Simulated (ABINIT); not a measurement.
**Geometry relaxation of SnPt (part 1 of 4)**

The run: geometry relaxation of SnPt (4 atoms in the cell). Method and program: Kohn-Sham DFT of a periodic cell, PBE, JTH PAW PBE v2.0, no spin polarisation (ABINIT 10.8.3).

The structure derives from an entry of the Crystallography Open Database.

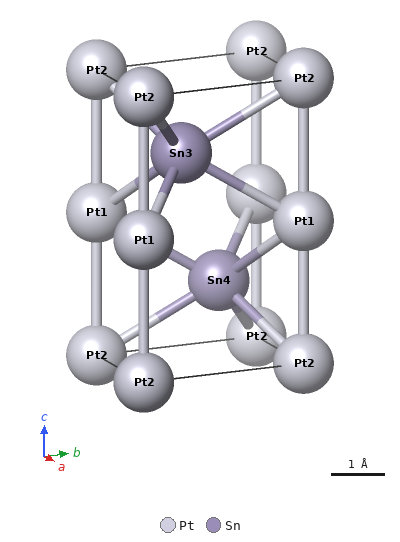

*The input geometry (ball-and-stick view of the cell of the calculation, seen slightly off an axis; atoms are numbered from 1 in the order of the input). An atom can appear more than once, as a periodic image.*

Near neighbours in the periodic cell (some may lie outside the picture): Pt has 2 Pt at 2.72 Å and 6 Sn at 2.73 Å; Sn has 6 Pt at 2.73 Å.

Input
```
# Pseudopotentials
pp_dirpath "./"
pseudos "Pt.GGA_PBE-JTH.xml, Sn.GGA_PBE-JTH.xml"

# Structure
acell 4.1014 4.1014 5.4405 Angstrom
rprim
     1.0000000000     0.0000000000     0.0000000000
    -0.5000000000     0.8660254038     0.0000000000
     0.0000000000     0.0000000000     1.0000000000
ntypat 2
znucl 78 50
natom 4
typat 1 1 2 2
xred
     0.0000000000     0.0000000000     0.5000000000
     0.0000000000     0.0000000000     0.0000000000
     0.6666666667     0.3333333333     0.7500000000
     0.3333333333     0.6666666667     0.2500000000
chkprim 0
chksymtnons 0
tolsym 1.0e-6

# Plane-wave basis
ecut 22.0
pawecutdg 44.0
pawxcdev 0
pawovlp -1

# k points
kptopt 1
ngkpt 5 5 3
nshiftk 1
shiftk 0.0 0.0 0.0

# Exchange and correlation
ixc 11

# Bands and occupations
nband 29
occopt 3
tsmear 0.00183747

# SCF cycle
nstep 100
tolvrs 1.0e-9

# Output
iomode 3
prtwf 0
prtden 0
prteig 0
prtebands 0
enunit 2

# Relaxation
ionmov 2
ntime 60
tolmxf 0.0005
optcell 2
dilatmx 1.08
ecutsm 0.5
```

Hardware: 1 thread of AMD EPYC (Zen 5), 16 GiB of memory available, shared host.

Launched with:
```bash
abinit run.abi > log 2>&1
```

What the program printed
```
.Version 10.8.3 of ABINIT
 Symmetries : space group P6_3/m m c (#194); Bravais hP (primitive hexag.)
================================================================================
 Values of the parameters that define the memory need of the present run
     intxc =       0    ionmov =       2      iscf =      17    lmnmax =      18
     lnmax =       6     mgfft =      48  mpssoang =       3    mqgrid =    3316
     natom =       4  nloc_mem =       2    nspden =       1   nspinor =       1
    nsppol =       1      nsym =      24    n1xccc =       1    ntypat =       2
    occopt =       3   xclevel =       2
       mpw =        3336          nfft =       62208          nkpt =          10
 PAW method is used; the additional fine FFT grid is defined by:
   mgfftf=        72    nfftf =    180000
================================================================================
================================================================================

--------------------------------------------------------------------------------
------------- Echo of variables that govern the present computation ------------
--------------------------------------------------------------------------------
 -outvars: echo values of preprocessed input variables --------
            acell      7.7505227328E+00  7.7505227328E+00  1.0281054988E+01 Bohr
              amu      1.95080000E+02  1.18710000E+02
          chkprim           0
      chksymtnons           0
          dilatmx      1.08000000E+00
             ecut      2.20000000E+01 Hartree
           ecutsm      5.00000000E-01 Hartree
           enunit           2
           ionmov           2
              ixc          11
         kptrlatt        5    0    0      0    5    0      0    0    3
          kptrlen      3.08431650E+01
            natom           4
            nband          29
            ngfft          36      36      48
          ngfftdg          50      50      72
             nkpt          10
            nstep         100
             nsym          24
            ntime          60
           ntypat           2
           occopt           3
          optcell           2
        pawecutdg      4.40000000E+01 Hartree
          pawovlp     -1.0000000000E+00
         pawxcdev           0
           prtden           0
        prtebands           0
           prteig           0
            prtwf           0
            rprim      1.0000000000E+00  0.0000000000E+00  0.0000000000E+00
                      -5.0000000000E-01  8.6602540380E-01  0.0000000000E+00
                       0.0000000000E+00  0.0000000000E+00  1.0000000000E+00
          spgroup         194
           tolmxf      5.00000000E-04
           tolsym      1.00000000E-06
           tolvrs      1.00000000E-09
           tsmear      1.83747000E-03 Hartree
            typat      1  1  2  2
           useylm           1
           xangst      0.0000000000E+00  0.0000000000E+00  2.7202500000E+00
                       0.0000000000E+00  0.0000000000E+00  0.0000000000E+00
                       2.0507000000E+00  1.1839721970E+00  4.0803750000E+00
                       3.2310712392E-16  2.3679443941E+00  1.3601250000E+00
            xcart      0.0000000000E+00  0.0000000000E+00  5.1405274940E+00
                       0.0000000000E+00  0.0000000000E+00  0.0000000000E+00
                       3.8752613664E+00  2.2373831931E+00  7.7107912410E+00
                       6.1058397354E-16  4.4747663862E+00  2.5702637470E+00
             xred      0.0000000000E+00  0.0000000000E+00  5.0000000000E-01
                       0.0000000000E+00  0.0000000000E+00  0.0000000000E+00
                       6.6666666667E-01  3.3333333333E-01  7.5000000000E-01
                       3.3333333333E-01  6.6666666667E-01  2.5000000000E-01
            znucl       78.00000   50.00000

================================================================================

 chkinp: Checking input parameters for consistency.

================================================================================
== DATASET  1 ==================================================================

--- !DatasetInfo
iteration_state: {dtset: 1, }
dimensions: {natom: 4, nkpt: 10, mband: 29, nsppol: 1, nspinor: 1, nspden: 1, mpw: 3336, }
cutoff_energies: {ecut:  22.0, pawecutdg:  44.0, }
electrons: {nelect:   4.80000000E+01, charge:   0.00000000E+00, occopt:   3.00000000E+00, tsmear:   1.83747000E-03, }
meta: {optdriver: 0, ionmov: 2, optcell: 2, iscf: 17, paral_kgb: 0, }
...

 Exchange-correlation functional for the present dataset will be:
  GGA: Perdew-Burke-Ernzerhof functional - ixc=11
  J.P.Perdew, K.Burke, M.Ernzerhof, PRL 77, 3865 (1996)

 Real(R)+Recip(G) space primitive vectors, cartesian coordinates (Bohr,Bohr^-1):
 R(1)=  7.7505227  0.0000000  0.0000000  G(1)=  0.1290236  0.0744918  0.0000000
 R(2)= -3.8752614  6.7121496  0.0000000  G(2)=  0.0000000  0.1489836  0.0000000
 R(3)=  0.0000000  0.0000000 10.2810550  G(3)=  0.0000000  0.0000000  0.0972663
 Unit cell volume ucvol=  5.3484791E+02 bohr^3
 Angles (23,13,12)=  9.00000000E+01  9.00000000E+01  1.20000000E+02 degrees

 Coarse grid specifications (used for wave-functions):

 getcut: wavevector=  0.0000  0.0000  0.0000  ngfft=  36  36  48
         ecut(hartree)=     25.661   => boxcut(ratio)=   2.03691

 Fine grid specifications (used for densities):

 getcut: wavevector=  0.0000  0.0000  0.0000  ngfft=  50  50  72
         ecut(hartree)=     51.322   => boxcut(ratio)=   2.00097

--- Pseudopotential description ------------------------------------------------
- pspini: atom type   1  psp file is ./Pt.GGA_PBE-JTH.xml
 Pseudopotential format is: paw10
 basis_size (lnmax)=  6 (lmn_size= 18), orbitals=   0   0   1   1   2   2
 Spheres core radius: rc_sph= 2.51621648
 Shapefunction is SIN type: shapef(r)=[sin(pi*r/rshp)/(pi*r/rshp)]**2
 Radius for shape functions =  2.25451594
 Compensation charge density is not taken into account in XC energy/potential

- pspini: atom type   2  psp file is ./Sn.GGA_PBE-JTH.xml
 Pseudopotential format is: paw10
 basis_size (lnmax)=  6 (lmn_size= 18), orbitals=   0   0   1   1   2   2
 Spheres core radius: rc_sph= 2.51086398
 Shapefunction is BESSEL type: shapef(r,l)=aa(1,l)*jl(q(1,l)*r)+aa(2,l)*jl(q(2,l)*r)
 Radius for shape functions =  1.40702157
 Compensation charge density is not taken into account in XC energy/potential

   5.53094400E+03                                ecore*ucvol(ha*bohr**3)
--------------------------------------------------------------------------------

================================================================================

=== [ionmov= 2] Broyden-Fletcher-Goldfarb-Shanno method (forces)
================================================================================

--- Iteration: ( 1/60) Internal Cycle: (1/1)
--------------------------------------------------------------------------------

---SELF-CONSISTENT-FIELD CONVERGENCE--------------------------------------------

--- !BeginCycle
iteration_state: {dtset: 1, itime: 1, icycle: 1, }
solver: {iscf: 17, nstep: 100, nline: 4, wfoptalg: 10, }
tolerances: {tolvrs: 1.00E-09, }
...

     iter   Etot(hartree)      deltaE(h)  residm     nres2
 ETOT  1  -193.17120343866    -1.932E+02 2.354E-01 3.083E+01
 ETOT  2  -193.64409794333    -4.729E-01 4.219E-02 1.933E+01
 ETOT  3  -193.54661050532     9.749E-02 1.255E-02 2.463E+00
 ETOT  4  -193.55280133742    -6.191E-03 1.001E-02 6.311E-01
 ETOT  5  -193.55333697720    -5.356E-04 2.898E-03 1.611E-01
 ETOT  6  -193.55324480492     9.217E-05 1.763E-03 2.185E-02
 ETOT  7  -193.55339169494    -1.469E-04 1.069E-03 6.984E-03
 ETOT  8  -193.55340833642    -1.664E-05 7.287E-04 3.410E-04
 ETOT  9  -193.55342320032    -1.486E-05 5.396E-04 9.944E-04
 ETOT 10  -193.55342259421     6.061E-07 5.474E-04 5.533E-04
 ETOT 11  -193.55342270319    -1.090E-07 4.173E-04 4.126E-04
 ETOT 12  -193.55342213216     5.710E-07 4.264E-04 2.185E-04
 ETOT 13  -193.55342159081     5.414E-07 3.135E-04 2.492E-05
 ETOT 14  -193.55342174445    -1.536E-07 3.222E-04 1.957E-05
 ETOT 15  -193.55342174747    -3.019E-09 2.294E-04 5.425E-06
 ETOT 16  -193.55342174512     2.342E-09 2.380E-04 3.789E-06
 ETOT 17  -193.55342174728    -2.155E-09 1.656E-04 1.047E-06
 ETOT 18  -193.55342174547     1.809E-09 1.725E-04 4.610E-07
 ETOT 19  -193.55342174551    -3.695E-11 1.182E-04 3.812E-07
 ETOT 20  -193.55342174522     2.918E-10 1.233E-04 2.271E-07
 ETOT 21  -193.55342174484     3.738E-10 8.353E-05 9.255E-09
 ETOT 22  -193.55342174492    -8.149E-11 8.714E-05 1.490E-09
 ETOT 23  -193.55342174492     2.274E-13 5.863E-05 1.782E-10

 At SCF step   23       nres2   =  1.78E-10 < tolvrs=  1.00E-09 =>converged.

 Cartesian components of stress tensor (hartree/bohr^3)
  sigma(1 1)= -2.62404817E-04  sigma(3 2)=  0.00000000E+00
  sigma(2 2)= -2.62404817E-04  sigma(3 1)=  0.00000000E+00
  sigma(3 3)= -2.72625503E-04  sigma(2 1)=  0.00000000E+00

--- !ResultsGS
iteration_state: {dtset: 1, itime: 1, icycle: 1, }
comment   : Summary of ground state results
lattice_vectors:
- [  7.7505227,   0.0000000,   0.0000000, ]
- [ -3.8752614,   6.7121496,   0.0000000, ]
- [  0.0000000,   0.0000000,  10.2810550, ]
lattice_lengths: [   7.75052,    7.75052,   10.28105, ]
lattice_angles: [ 90.000,  90.000, 120.000, ] # degrees, (23, 13, 12)
lattice_volume:   5.3484791E+02
convergence: {deltae:  2.274E-13, res2:  1.782E-10, residm:  5.863E-05, diffor: null, }
etotal    :  -1.93553422E+02
entropy   :   0.00000000E+00
fermie    :   3.03400189E-01
cartesian_stress_tensor: # hartree/bohr^3
- [ -2.62404817E-04,   0.00000000E+00,   0.00000000E+00, ]
- [  0.00000000E+00,  -2.62404817E-04,   0.00000000E+00, ]
- [  0.00000000E+00,   0.00000000E+00,  -2.72625503E-04, ]
pressure_GPa:   7.8205E+00
xred      :
- [  0.0000E+00,   0.0000E+00,   5.0000E-01, Pt]
- [  0.0000E+00,   0.0000E+00,   0.0000E+00, Pt]
- [  6.6667E-01,   3.3333E-01,   7.5000E-01, Sn]
- [  3.3333E-01,   6.6667E-01,   2.5000E-01, Sn]
cartesian_forces: # hartree/bohr
- [ -6.94829321E-29,  -4.01159895E-29,  -0.00000000E+00, ]
- [ -6.94829321E-29,  -4.01159895E-29,  -0.00000000E+00, ]
- [ -3.47414660E-28,   1.20347969E-28,  -0.00000000E+00, ]
- [  4.86380525E-28,  -4.01159895E-29,  -0.00000000E+00, ]
force_length_stats: {min:   8.02319791E-29, max:   4.88032076E-28, mean:   2.54041288E-28, }
...

 Integrated electronic density in atomic spheres:
 ------------------------------------------------
 Atom  Sphere_radius  Integrated_density
    1        2.51622          8.74142000
    2        2.51622          8.74142000
    3        2.51086         12.00976736
    4        2.51086         12.00976736

---OUTPUT-----------------------------------------------------------------------

 Cartesian coordinates (xcart) [bohr]
  0.00000000000000E+00  0.00000000000000E+00  5.14052749400064E+00
  0.00000000000000E+00  0.00000000000000E+00  0.00000000000000E+00
  3.87526136639909E+00  2.23738319311087E+00  7.71079124100097E+00
  6.10583973544619E-16  4.47476638622175E+00  2.57026374700032E+00
 Reduced coordinates (xred)
  0.00000000000000E+00  0.00000000000000E+00  5.00000000000000E-01
  0.00000000000000E+00  0.00000000000000E+00  0.00000000000000E+00
  6.66666666666666E-01  3.33333333333333E-01  7.50000000000000E-01
  3.33333333333333E-01  6.66666666666666E-01  2.50000000000000E-01
 Cartesian forces (fcart) [Ha/bohr]; max,rms= 4.86381E-28 1.79404E-28 (free atoms)
 -6.94829320804342E-29 -4.01159895400024E-29 -0.00000000000000E+00
 -6.94829320804342E-29 -4.01159895400024E-29 -0.00000000000000E+00
 -3.47414660402171E-28  1.20347968620007E-28 -0.00000000000000E+00
  4.86380524563040E-28 -4.01159895400024E-29 -0.00000000000000E+00
 Gradient of E wrt nuclear positions in reduced coordinates (gred)
  5.38529044630877E-28 -3.75947162810715E-44  0.00000000000000E+00
  5.38529044630877E-28 -3.75947162810715E-44  0.00000000000000E+00
  2.69264522315439E-27 -2.15411617852351E-27 -0.00000000000000E+00
 -3.76970331241614E-27  2.15411617852351E-27 -0.00000000000000E+00
 Scale of Primitive Cell (acell) [bohr]
  7.75052273279818E+00  7.75052273279818E+00  1.02810549880013E+01
 Real space primitive translations (rprimd) [bohr]
  7.75052273279818E+00  0.00000000000000E+00  0.00000000000000E+00
 -3.87526136639909E+00  6.71214957933262E+00  0.00000000000000E+00
  0.00000000000000E+00  0.00000000000000E+00  1.02810549880013E+01
 Unitary Cell Volume (ucvol) [Bohr^3]=  5.34847909308179E+02
 Angles (23,13,12)= [degrees]
  9.00000000000000E+01  9.00000000000000E+01  1.19999999999554E+02
 Lengths [Bohr]
  7.75052273279818E+00  7.75052273290263E+00  1.02810549880013E+01
 Stress tensor in cartesian coordinates (strten) [Ha/bohr^3]
 -2.62404816683246E-04  0.00000000000000E+00  0.00000000000000E+00
  0.00000000000000E+00 -2.62404817368660E-04  0.00000000000000E+00
  0.00000000000000E+00  0.00000000000000E+00 -2.72625503459505E-04
 Total energy (etotal) [Ha]= -1.93553421744924E+02

--- Iteration: ( 2/60) Internal Cycle: (1/1)
--------------------------------------------------------------------------------

---SELF-CONSISTENT-FIELD CONVERGENCE--------------------------------------------

--- !BeginCycle
iteration_state: {dtset: 1, itime: 2, icycle: 1, }
solver: {iscf: 17, nstep: 100, nline: 4, wfoptalg: 10, }
tolerances: {tolvrs: 1.00E-09, }
...

     iter   Etot(hartree)      deltaE(h)  residm     nres2
 ETOT  1  -193.57871357630    -1.936E+02 1.650E-04 8.885E+00
 ETOT  2  -193.55532303959     2.339E-02 4.160E-05 5.111E-01
 ETOT  3  -193.55581770601    -4.947E-04 2.829E-05 1.747E-01
 ETOT  4  -193.55605576727    -2.381E-04 2.335E-05 1.947E-02
 ETOT  5  -193.55601725636     3.851E-05 1.204E-05 6.225E-04
 ETOT  6  -193.55603524946    -1.799E-05 1.500E-05 9.720E-04
 ETOT  7  -193.55603556591    -3.164E-07 1.004E-05 6.462E-04
 ETOT  8  -193.55603514924     4.167E-07 1.095E-05 1.839E-04
 ETOT  9  -193.55603452838     6.209E-07 7.325E-06 1.189E-05
 ETOT 10  -193.55603464516    -1.168E-07 8.055E-06 4.254E-06
 ETOT 11  -193.55603466039    -1.523E-08 5.394E-06 2.390E-06
 ETOT 12  -193.55603465952     8.781E-10 6.063E-06 6.254E-07
 ETOT 13  -193.55603465859     9.240E-10 4.058E-06 8.529E-08
 ETOT 14  -193.55603465886    -2.642E-10 5.532E-06 1.981E-08
 ETOT 15  -193.55603465884     1.310E-11 3.774E-06 4.117E-09
 ETOT 16  -193.55603465884    -3.411E-13 5.407E-06 3.963E-10

 At SCF step   16       nres2   =  3.96E-10 < tolvrs=  1.00E-09 =>converged.

 Cartesian components of stress tensor (hartree/bohr^3)
  sigma(1 1)= -1.46188442E-04  sigma(3 2)=  0.00000000E+00
  sigma(2 2)= -1.46188443E-04  sigma(3 1)=  0.00000000E+00
  sigma(3 3)= -1.33598291E-04  sigma(2 1)=  0.00000000E+00

--- !ResultsGS
iteration_state: {dtset: 1, itime: 2, icycle: 1, }
comment   : Summary of ground state results
lattice_vectors:
- [  7.8115360,   0.0000000,   0.0000000, ]
- [ -3.9057680,   6.7649886,   0.0000000, ]
- [  0.0000000,   0.0000000,  10.3651413, ]
lattice_lengths: [   7.81154,    7.81154,   10.36514, ]
lattice_angles: [ 90.000,  90.000, 120.000, ] # degrees, (23, 13, 12)
lattice_volume:   5.4774539E+02
convergence: {deltae: -3.411E-13, res2:  3.963E-10, residm:  5.407E-06, diffor: null, }
etotal    :  -1.93556035E+02
entropy   :   0.00000000E+00
fermie    :   2.91390350E-01
cartesian_stress_tensor: # hartree/bohr^3
- [ -1.46188442E-04,   0.00000000E+00,   0.00000000E+00, ]
- [  0.00000000E+00,  -1.46188443E-04,   0.00000000E+00, ]
- [  0.00000000E+00,   0.00000000E+00,  -1.33598291E-04, ]
pressure_GPa:   4.1775E+00
xred      :
- [ -1.1953E-29,  -5.9766E-30,   5.0000E-01, Pt]
- [ -1.1953E-29,  -5.9766E-30,   0.0000E+00, Pt]
- [  6.6667E-01,   3.3333E-01,   7.5000E-01, Sn]
- [  3.3333E-01,   6.6667E-01,   2.5000E-01, Sn]
cartesian_forces: # hartree/bohr
- [  6.89402247E-29,   3.98026573E-29,  -0.00000000E+00, ]
- [  6.89402247E-29,   3.98026573E-29,  -0.00000000E+00, ]
- [ -2.06820674E-28,  -7.56250488E-28,  -0.00000000E+00, ]
- [  6.89402247E-29,   6.76645174E-28,  -0.00000000E+00, ]
force_length_stats: {min:   7.96053145E-29, max:   7.84021423E-28, mean:   4.05845039E-28, }
...

 Integrated electronic density in atomic spheres:
 ------------------------------------------------
 Atom  Sphere_radius  Integrated_density
    1        2.51622          8.70902506
    2        2.51622          8.70902506
    3        2.51086         11.97928584
    4        2.51086         11.97928584

---OUTPUT-----------------------------------------------------------------------
```

The PBE cell relaxation behind this (4 atoms in its input) took 2.9 min of wall time on one thread of AMD EPYC 9R45 (Zen 5). The machine was shared with other jobs.
